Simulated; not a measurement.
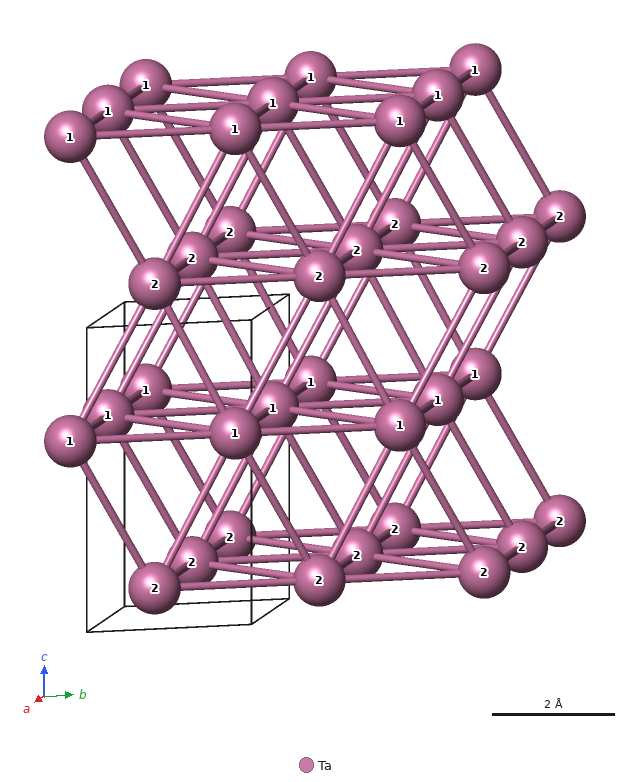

Figure 1. The structure as given in the input (ball-and-stick view of the cell of the calculation, repeated 3 × 3 × 2, seen slightly off an axis; atoms are numbered from 1 in the order of the input).

Run report: Ta, geometry relaxation (part 1 of 2)

The run: geometry relaxation of Ta (2 atoms in the cell). Method and program: DFT LDA, scalar-relativistic, plane waves, PAW, no spin polarisation.

The structure derives from a Materials Project entry. It belongs to a series of runs on one base structure; here: all atoms moved at random, sigma 0.25 A a component; relaxed back. Figures and captions count atoms from 1; the log counts them from 0 in places.

Log
```
Engine: dft, x86_64-unknown-linux-gnu
Pseudopotentials: kind: paw
Pseudopotential: Ta, paw, valence charge 13, recommended cutoff 420 eV (normal), Ta.paw
Functional definition: SPW92
  exchange = slater_x
  correlation = pw_c
Crystal: 2 atoms, lattice volume = 35.348 Å³
Basis set: ecut = 420 eV, 701 PW (Γ)
Bands: 17, of which v1, the nominal top of the filled ones, is band 13 counted from 1 (12 counted from 0)
Symmetry: 2 space group operations
Space group: P-1 (ITA 2), of the structure as read, at distance tolerance 3.3e-5 Å
k-points: 580 of 1152
Non-local potential: Ta, projectors of the file, l = 0: 3, l = 1: 2, l = 2: 2, l = 3: 1
PAW form: soft (Blöchl's): semilocal exchange-correlation on the pseudo side does not see the compensation charge
PAW frozen core: Ta, regenerated for the run's functional, and the local potential with it (the file was generated under x = pbe(κ = 0.804, μ = 0.2195149727645171), c = pbe(β = 0.06672455060314922))
PAW one-centre angular grid: Ta, 590 points (default); XC on 64 Gauss nodes
Initial density: superposition of atomic densities (neutral atoms: chi_scale 0, normalization atom), corrected by the library's trained network
Initial wavefunctions: pseudopotential atomic-orbital guess
Functional: x = slater, c = lda
SCF iter   1: F=—  HF=-19364.853256 eV  |F-HF|=—  |Δ(HF+E_count)|=         —  Δρ=6.40e-3  dr2=1.06e-2  ethr=1.77e-3  ⟨swp⟩=5.1  Hψ=44002  notcnv=0
preconditioner: auto → Kerker (q_TF=auto, 2.592 Å⁻¹)  [metal: Δε(μ)=0.003 eV  Ē_g=4.870 eV  σ=0.150 eV  W_gap=0.01  n_scr=10 (ndim 8)  ℏωp=19.8 eV  f_vac=0.000  D(μ)=2.08/eV (n_scr^D=22)]
SCF iter   2: F=—  HF=-19364.851067 eV  |F-HF|=—  |Δ(HF+E_count)|=   2.19e-3  Δρ=3.93e-3  dr2=4.44e-3  ethr=4.08e-5  ⟨swp⟩=1.2  Hψ=14905  notcnv=0
SCF iter   3: F=—  HF=-19364.849742 eV  |F-HF|=—  |Δ(HF+E_count)|=   1.32e-3  Δρ=4.39e-4  dr2=2.97e-5  ethr=1.71e-5  ⟨swp⟩=2.1  Hψ=12862  notcnv=0
SCF iter   4: F=—  HF=-19364.849732 eV  |F-HF|=—  |Δ(HF+E_count)|=   1.09e-5  Δρ=1.04e-4  dr2=2.38e-6  ethr=1.14e-7  ⟨swp⟩=2.5  Hψ=17208  notcnv=0
iter 5 did not close the SCF: its close was put off for the readings that it lacked (scf_convergence_deferred on its scf_iter line)
SCF iter   5: F=-19364.849731 eV  HF=-19364.849731 eV  |F-HF|=1.66e-8  |Δ(HF+E_count)|=   3.50e-7  Δρ=2.11e-5  dr2=7.56e-8  ethr=9.15e-9  ⟨swp⟩=2.0  Hψ=12198  notcnv=0
SCF iter   6: F=-19364.849731 eV  HF=-19364.849731 eV  |F-HF|=1.64e-9  |Δ(HF+E_count)|=   9.95e-9  Δρ=4.63e-6  dr2=3.73e-9  ethr=2.91e-10  ⟨swp⟩=3.2  Hψ=32925  notcnv=0
SCF 1 converged in 6 iterations: F = -19364.849731 eV  dr2 = 3.73e-9
  greatest PAW one-centre occupation: 1.000 electrons in one spin orbital (limit 2), on the Ta atom at site 1 (counted from 0), in its partial waves of l = 0
relax step   1: F+E_penalty+E_count = -19364.84973117 eV  Δ(F+E_penalty+E_count) = +0.000e0 eV  max|allowed force component| = 5.188e-1 eV/Å  Δτ_max = 0.0000 Å  P = -0.780 GPa  Ω = 35.348 Å³  (6 SCF iters, dr2 threshold 1.00e-7 eV, accepted)
Crystal: 2 atoms, lattice volume = 34.701 Å³
Basis set: ecut = 420 eV, 685 PW (Γ)
Initial density: handed on by an earlier stage of this run
Initial wavefunctions: those handed on with the density
iter 1 solved again at ethr=1.88e-4 eV; its pass at ethr=3.10e-3 eV (dr2=4.89e-2 eV) is discarded
SCF iter   1: F=—  HF=-19365.109102 eV  |F-HF|=—  |Δ(HF+E_count)|=         —  Δρ=1.48e-2  dr2=4.91e-2  ethr=1.88e-4  ⟨swp⟩=1.0  Hψ=73390  notcnv=0
preconditioner: auto → none  [metal: Δε(μ)=0.005 eV  Ē_g=5.059 eV  σ=0.150 eV  W_gap=0.02  n_scr=8 (ndim 8)  ℏωp=19.9 eV  f_vac=0.000  D(μ)=2.05/eV (n_scr^D=22)]
SCF iter   2: F=—  HF=-19365.097762 eV  |F-HF|=—  |Δ(HF+E_count)|=   1.13e-2  Δρ=6.93e-3  dr2=1.41e-2  ethr=1.88e-4  ⟨swp⟩=2.0  Hψ=12842  notcnv=0
SCF iter   3: F=—  HF=-19365.096571 eV  |F-HF|=—  |Δ(HF+E_count)|=   1.19e-3  Δρ=3.71e-3  dr2=9.24e-3  ethr=5.41e-5  ⟨swp⟩=2.1  Hψ=14467  notcnv=0
SCF iter   4: F=—  HF=-19365.094485 eV  |F-HF|=—  |Δ(HF+E_count)|=   2.09e-3  Δρ=9.19e-4  dr2=1.01e-4  ethr=3.55e-5  ⟨swp⟩=2.0  Hψ=12881  notcnv=0
SCF iter   5: F=—  HF=-19365.094471 eV  |F-HF|=—  |Δ(HF+E_count)|=   1.39e-5  Δρ=8.09e-5  dr2=7.00e-7  ethr=3.89e-7  ⟨swp⟩=2.6  Hψ=17127  notcnv=0
SCF iter   6: F=-19365.094471 eV  HF=-19365.094471 eV  |F-HF|=2.59e-9  |Δ(HF+E_count)|=   4.72e-8  Δρ=1.69e-5  dr2=2.26e-8  ethr=7.69e-10  ⟨swp⟩=6.5  Hψ=45175  notcnv=0
SCF 2 converged in 6 iterations: F = -19365.094471 eV  dr2 = 2.26e-8
relax step   2: F+E_penalty+E_count = -19365.09447095 eV  Δ(F+E_penalty+E_count) = -2.447e-1 eV  max|allowed force component| = 3.804e-1 eV/Å  Δτ_max = 0.1333 Å  P = +0.074 GPa  Ω = 34.701 Å³  energy of the carried Pulay correction = +1.758e-4 eV  (6 SCF iters, dr2 threshold 2.00e-7 eV, accepted)
Crystal: 2 atoms, lattice volume = 34.164 Å³
Basis set: ecut = 420 eV, 671 PW (Γ)
iter 1 solved again at ethr=6.97e-5 eV; its pass at ethr=3.10e-3 eV (dr2=1.81e-2 eV) is discarded
SCF iter   1: F=—  HF=-19365.206671 eV  |F-HF|=—  |Δ(HF+E_count)|=         —  Δρ=8.64e-3  dr2=1.82e-2  ethr=6.97e-5  ⟨swp⟩=1.0  Hψ=71937  notcnv=0
preconditioner: auto → none  [metal: Δε(μ)=0.001 eV  Ē_g=5.200 eV  σ=0.150 eV  W_gap=0.00  n_scr=6 (ndim 8)  ℏωp=20.1 eV  f_vac=0.000  D(μ)=2.71/eV (n_scr^D=30)]
SCF iter   2: F=—  HF=-19365.203612 eV  |F-HF|=—  |Δ(HF+E_count)|=   3.06e-3  Δρ=4.19e-3  dr2=6.89e-3  ethr=6.97e-5  ⟨swp⟩=2.1  Hψ=13292  notcnv=0
SCF iter   3: F=—  HF=-19365.202409 eV  |F-HF|=—  |Δ(HF+E_count)|=   1.20e-3  Δρ=2.41e-3  dr2=1.83e-3  ethr=2.65e-5  ⟨swp⟩=2.1  Hψ=14130  notcnv=0
SCF iter   4: F=—  HF=-19365.202052 eV  |F-HF|=—  |Δ(HF+E_count)|=   3.57e-4  Δρ=9.06e-4  dr2=2.05e-4  ethr=7.05e-6  ⟨swp⟩=2.2  Hψ=12383  notcnv=0
SCF iter   5: F=—  HF=-19365.202012 eV  |F-HF|=—  |Δ(HF+E_count)|=   4.07e-5  Δρ=1.67e-4  dr2=6.43e-6  ethr=7.88e-7  ⟨swp⟩=2.1  Hψ=12489  notcnv=0
SCF iter   6: F=—  HF=-19365.202010 eV  |F-HF|=—  |Δ(HF+E_count)|=   1.22e-6  Δρ=1.60e-5  dr2=4.06e-8  ethr=7.69e-10  ⟨swp⟩=4.4  Hψ=48559  notcnv=0
SCF iter   7: F=-19365.202010 eV  HF=-19365.202010 eV  |F-HF|=3.27e-10  |Δ(HF+E_count)|=   2.17e-9  Δρ=1.64e-6  dr2=5.96e-10  ethr=1.56e-10  ⟨swp⟩=2.1  Hψ=30681  notcnv=0
SCF 3 converged in 7 iterations: F = -19365.202010 eV  dr2 = 5.96e-10
relax step   3: F+E_penalty+E_count = -19365.20201044 eV  Δ(F+E_penalty+E_count) = -1.075e-1 eV  max|allowed force component| = 9.310e-2 eV/Å  Δτ_max = 0.0462 Å  P = +1.860 GPa  Ω = 34.164 Å³  energy of the carried Pulay correction = +3.243e-4 eV  (7 SCF iters, dr2 threshold 2.00e-7 eV, accepted)
Crystal: 2 atoms, lattice volume = 34.723 Å³
Basis set: ecut = 420 eV, 661 PW (Γ)
iter 1 solved again at ethr=1.71e-5 eV; its pass at ethr=3.10e-3 eV (dr2=4.45e-3 eV) is discarded
SCF iter   1: F=—  HF=-19365.234971 eV  |F-HF|=—  |Δ(HF+E_count)|=         —  Δρ=5.34e-3  dr2=4.46e-3  ethr=1.71e-5  ⟨swp⟩=2.0  Hψ=69170  notcnv=0
preconditioner: auto → none  [metal: Δε(μ)=0.002 eV  Ē_g=5.139 eV  σ=0.150 eV  W_gap=0.01  n_scr=6 (ndim 8)  ℏωp=19.9 eV  f_vac=0.000  D(μ)=2.28/eV (n_scr^D=22)]
SCF iter   2: F=—  HF=-19365.234163 eV  |F-HF|=—  |Δ(HF+E_count)|=   8.08e-4  Δρ=2.51e-3  dr2=9.75e-4  ethr=1.71e-5  ⟨swp⟩=1.0  Hψ=9860  notcnv=0
SCF iter   3: F=—  HF=-19365.234266 eV  |F-HF|=—  |Δ(HF+E_count)|=   1.03e-4  Δρ=8.98e-4  dr2=1.18e-3  ethr=3.75e-6  ⟨swp⟩=2.1  Hψ=14544  notcnv=0
SCF iter   4: F=—  HF=-19365.233976 eV  |F-HF|=—  |Δ(HF+E_count)|=   2.90e-4  Δρ=1.21e-4  dr2=2.67e-6  ethr=3.75e-6  ⟨swp⟩=2.1  Hψ=13192  notcnv=0
SCF iter   5: F=—  HF=-19365.233975 eV  |F-HF|=—  |Δ(HF+E_count)|=   5.33e-7  Δρ=2.21e-5  dr2=2.27e-7  ethr=1.03e-8  ⟨swp⟩=2.4  Hψ=16025  notcnv=0
SCF iter   6: F=-19365.233975 eV  HF=-19365.233975 eV  |F-HF|=4.05e-9  |Δ(HF+E_count)|=   5.02e-8  Δρ=3.01e-6  dr2=5.12e-9  ethr=7.69e-10  ⟨swp⟩=5.3  Hψ=40871  notcnv=0
SCF 4 converged in 6 iterations: F = -19365.233975 eV  dr2 = 5.12e-9
relax step   4: F+E_penalty+E_count = -19365.23397516 eV  Δ(F+E_penalty+E_count) = -3.196e-2 eV  max|allowed force component| = 3.690e-2 eV/Å  Δτ_max = 0.0081 Å  P = -2.240 GPa  Ω = 34.723 Å³  energy of the carried Pulay correction = +1.698e-4 eV  (6 SCF iters, dr2 threshold 2.00e-7 eV, accepted)
Crystal: 2 atoms, lattice volume = 34.373 Å³
Basis set: ecut = 420 eV, 655 PW (Γ)
iter 1 solved again at ethr=1.27e-6 eV; its pass at ethr=3.10e-3 eV (dr2=3.31e-4 eV) is discarded
SCF iter   1: F=—  HF=-19365.237338 eV  |F-HF|=—  |Δ(HF+E_count)|=         —  Δρ=1.03e-3  dr2=3.39e-4  ethr=1.27e-6  ⟨swp⟩=2.0  Hψ=61810  notcnv=0
preconditioner: auto → none  [metal: Δε(μ)=0.005 eV  Ē_g=5.188 eV  σ=0.150 eV  W_gap=0.02  n_scr=6 (ndim 8)  ℏωp=20.0 eV  f_vac=0.000  D(μ)=2.18/eV (n_scr^D=22)]
SCF iter   2: F=—  HF=-19365.237266 eV  |F-HF|=—  |Δ(HF+E_count)|=   7.23e-5  Δρ=4.26e-4  dr2=8.67e-5  ethr=1.27e-6  ⟨swp⟩=2.1  Hψ=13587  notcnv=0
SCF iter   3: F=—  HF=-19365.237253 eV  |F-HF|=—  |Δ(HF+E_count)|=   1.26e-5  Δρ=2.30e-4  dr2=2.87e-5  ethr=3.33e-7  ⟨swp⟩=2.0  Hψ=14508  notcnv=0
SCF iter   4: F=—  HF=-19365.237248 eV  |F-HF|=—  |Δ(HF+E_count)|=   5.17e-6  Δρ=6.95e-5  dr2=5.78e-7  ethr=1.10e-7  ⟨swp⟩=2.0  Hψ=12847  notcnv=0
iter 5 did not close the SCF: its close was put off for the readings that it lacked (scf_convergence_deferred on its scf_iter line)
SCF iter   5: F=-19365.237248 eV  HF=-19365.237248 eV  |F-HF|=5.09e-11  |Δ(HF+E_count)|=   1.97e-7  Δρ=3.10e-6  dr2=1.73e-9  ethr=2.22e-9  ⟨swp⟩=2.2  Hψ=17371  notcnv=0
SCF iter   6: F=-19365.237248 eV  HF=-19365.237248 eV  |F-HF|=3.64e-12  |Δ(HF+E_count)|=  5.78e-10  Δρ=5.50e-7  dr2=3.90e-11  ethr=6.64e-12  ⟨swp⟩=2.0  Hψ=28118  notcnv=0
SCF 5 converged in 6 iterations: F = -19365.237248 eV  dr2 = 3.90e-11
relax step   5: F+E_penalty+E_count = -19365.23724797 eV  Δ(F+E_penalty+E_count) = -3.273e-3 eV  max|allowed force component| = 1.392e-3 eV/Å  Δτ_max = 0.0044 Å  P = -0.118 GPa  Ω = 34.373 Å³  energy of the carried Pulay correction = +2.661e-4 eV  (6 SCF iters, dr2 threshold 2.00e-7 eV, accepted)
Crystal: 2 atoms, lattice volume = 34.354 Å³
Basis set: ecut = 420 eV, 653 PW (Γ)
iter 1 solved again at ethr=9.06e-9 eV; its pass at ethr=3.10e-3 eV (dr2=2.36e-6 eV) is discarded
SCF iter   1: F=—  HF=-19365.237267 eV  |F-HF|=—  |Δ(HF+E_count)|=         —  Δρ=1.12e-4  dr2=3.12e-6  ethr=9.06e-9  ⟨swp⟩=2.9  Hψ=61642  notcnv=0
preconditioner: auto → none  [metal: Δε(μ)=0.008 eV  Ē_g=5.191 eV  σ=0.150 eV  W_gap=0.03  n_scr=6 (ndim 8)  ℏωp=20.0 eV  f_vac=0.000  D(μ)=2.17/eV (n_scr^D=22)]
SCF iter   2: F=—  HF=-19365.237266 eV  |F-HF|=—  |Δ(HF+E_count)|=   9.01e-7  Δρ=4.40e-5  dr2=4.81e-7  ethr=9.06e-9  ⟨swp⟩=2.0  Hψ=13021  notcnv=0
SCF iter   3: F=—  HF=-19365.237266 eV  |F-HF|=—  |Δ(HF+E_count)|=   3.06e-8  Δρ=2.06e-5  dr2=3.13e-7  ethr=1.85e-9  ⟨swp⟩=2.1  Hψ=14772  notcnv=0
iter 4 did not close the SCF: its close was put off for the readings that it lacked (scf_convergence_deferred on its scf_iter line)
SCF iter   4: F=-19365.237266 eV  HF=-19365.237266 eV  |F-HF|=9.68e-10  |Δ(HF+E_count)|=   7.07e-8  Δρ=7.23e-6  dr2=7.07e-9  ethr=1.20e-9  ⟨swp⟩=2.0  Hψ=12937  notcnv=0
iter 5 did not close the SCF: its close was put off for the readings that it lacked (scf_convergence_deferred on its scf_iter line)
SCF iter   5: F=-19365.237266 eV  HF=-19365.237266 eV  |F-HF|=1.09e-11  |Δ(HF+E_count)|=  1.86e-10  Δρ=4.03e-7  dr2=3.72e-11  ethr=2.72e-11  ⟨swp⟩=1.9  Hψ=14107  notcnv=0
SCF iter   6: F=-19365.237266 eV  HF=-19365.237266 eV  |F-HF|=3.64e-12  |Δ(HF+E_count)|=  3.64e-12  Δρ=6.49e-8  dr2=4.90e-13  ethr=1.00e-12  ⟨swp⟩=1.1  Hψ=22168  notcnv=0
SCF 6 converged in 6 iterations: F = -19365.237266 eV  dr2 = 4.90e-13
relax step   6: F+E_penalty+E_count = -19365.23726623 eV  Δ(F+E_penalty+E_count) = -1.826e-5 eV  max|allowed force component| = 9.395e-5 eV/Å  Δτ_max = 0.0002 Å  P = +0.004 GPa  Ω = 34.354 Å³  energy of the carried Pulay correction = +2.713e-4 eV  (6 SCF iters, dr2 threshold 9.06e-8 eV, accepted)
Initial wavefunctions: pseudopotential atomic-orbital guess (no wavefunctions were taken with the density)
iter 1 solved again at ethr=1.25e-7 eV; its pass at ethr=3.10e-3 eV (dr2=3.24e-5 eV) is discarded
SCF iter   1: F=—  HF=-19365.238891 eV  |F-HF|=—  |Δ(HF+E_count)|=         —  Δρ=5.09e-4  dr2=3.49e-6  ethr=1.25e-7  ⟨swp⟩=3.0  Hψ=67741  notcnv=0
preconditioner: auto → none  [metal: Δε(μ)=0.009 eV  Ē_g=5.191 eV  σ=0.150 eV  W_gap=0.03  n_scr=6 (ndim 8)  ℏωp=20.0 eV  f_vac=0.000  D(μ)=2.17/eV (n_scr^D=22)]
SCF iter   2: F=—  HF=-19365.238910 eV  |F-HF|=—  |Δ(HF+E_count)|=   1.86e-5  Δρ=2.54e-4  dr2=8.34e-7  ethr=1.34e-8  ⟨swp⟩=1.0  Hψ=9860  notcnv=0
SCF iter   3: F=—  HF=-19365.238916 eV  |F-HF|=—  |Δ(HF+E_count)|=   6.24e-6  Δρ=3.99e-6  dr2=8.25e-10  ethr=3.21e-9  ⟨swp⟩=1.0  Hψ=9860  notcnv=0
iter 4 did not close the SCF: its close was put off for the readings that it lacked (scf_convergence_deferred on its scf_iter line)
SCF iter   4: F=-19365.238916 eV  HF=-19365.238916 eV  |F-HF|=2.18e-11  |Δ(HF+E_count)|=   1.64e-9  Δρ=6.97e-7  dr2=6.32e-11  ethr=3.17e-12  ⟨swp⟩=2.3  Hψ=17591  notcnv=0
iter 5 did not close the SCF: its close was put off for the readings that it lacked (scf_convergence_deferred on its scf_iter line)
SCF iter   5: F=-19365.238916 eV  HF=-19365.238916 eV  |F-HF|=3.27e-11  |Δ(HF+E_count)|=  3.64e-12  Δρ=1.66e-7  dr2=3.30e-11  ethr=1.00e-12  ⟨swp⟩=2.5  Hψ=15503  notcnv=0
SCF iter   6: F=-19365.238916 eV  HF=-19365.238916 eV  |F-HF|=1.46e-11  |Δ(HF+E_count)|=  1.09e-11  Δρ=4.59e-8  dr2=7.69e-13  ethr=1.00e-12  ⟨swp⟩=3.0  Hψ=32790  notcnv=0
SCF 7 converged in 6 iterations: F = -19365.238916 eV  dr2 = 7.69e-13
relax step   7: F+E_penalty+E_count = -19365.23891623 eV  Δ(F+E_penalty+E_count) = -1.650e-3 eV  max|allowed force component| = 9.396e-5 eV/Å  Δτ_max = 0.0000 Å  P = +0.023 GPa  Ω = 34.354 Å³  stress off target by 1.18e-1 GPa  SCF on the basis re-selected at this cell (its energy is not comparable with the rows above)  (6 SCF iters)
basis re-selected at this cell: Δ(F+E_penalty+E_count) = -1.650e-3 eV, ΔP = +0.019 GPa vs the last step (what re-selecting the basis moved, of the pressure what is left beyond the Pulay correction that the steps carried, after the strain that the cell walked since its last selection, with what the two solves' SCF thresholds leave and, on support functions, any second-order correction that the steps lacked; it is no measure of the basis error at this ecutwfc). The dense FFT grid was sized anew with the basis: this SCF ran on 20×24×32 points, the steps before it on 20×20×36, so part of this shift can come from that change (see relax.cell in the input reference). This SCF's stress stands 1.18e-1 GPa from its target on what of the cell is left free (relax.cell.stress_tol is 1.00e-1 GPa) and its largest allowed force component is 9.40e-5 eV/Å (relax.f_tol is 1.00e-2 eV/Å): not within both, so this SCF does not close the relaxation
Crystal: 2 atoms, lattice volume = 34.358 Å³
iter 1 solved again at ethr=7.05e-9 eV; its pass at ethr=3.10e-3 eV (dr2=1.83e-6 eV) is discarded
```

The LDA cell relaxation behind this (2 atoms in its input) needed 47 s on one thread of AMD EPYC 9R45 (Zen 5), with a peak memory of 0.64 GiB. Command: `dft run input.yaml --threads 1 --pin off --max-ram 2560MiB --backend cpu --events-out ev --progress --plain --runs-dir out`. The host was shared, so the time is rough. The program was a development build.
